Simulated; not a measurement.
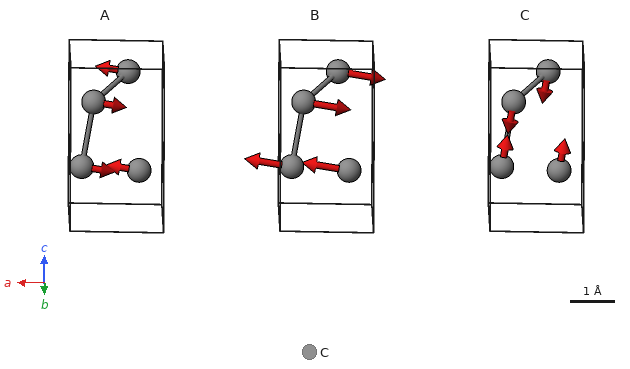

Three modes of solid C at the zone centre of a doubled cell, in no order (one member of each degenerate set). The red arrows are the displacements of the atoms (eigenvector over the root of the mass), of arbitrary overall length and sign. A ball-and-stick model of the cell of the calculation, seen from a free direction.

The calculation used DFT r2SCAN, scalar-relativistic, plane waves, PAW. Set-up: plane-wave cutoff 500 eV; k-point mesh 12 × 12 × 10; occupations gaussian; smearing width 0.05 eV; no spin polarisation.

Frequencies are those without the non-analytic (LO–TO) term.

> Order them from the lowest to the highest frequency (imaginary ones first).

B (560 cm⁻¹), C (1059 cm⁻¹), A (1221 cm⁻¹). B, doubly degenerate: All motion is along [2 −1 0] of the drawn cell; atoms of one kind move against one another, with no net shift of their sublattice; the C–C bond lengths don't change to first order, so for these it is a bending, tilting or sliding motion. C, non-degenerate: All motion is along [1 1 −3] of the drawn cell; atoms of one kind move against one another, with no net shift of their sublattice; of the bonds it mainly stretches C–C, some lengthening while others shorten. A, doubly degenerate: All motion is along [2 −1 0] of the drawn cell; atoms of one kind move against one another, with no net shift of their sublattice; it stretches short C–C bonds (1.54 Å).

Time and hardware: the r2SCAN phonon run behind this took 56 s on 2 threads of virtual AMD Turin (Zen 5), with a peak memory of 0.79 GiB. Launch command: `dft run input.yaml --threads 2 --pin off --max-ram 5120MiB --backend cpu --events-out ev --progress --plain --runs-dir out`. The host was shared, so the time is rough. The program was a development build.
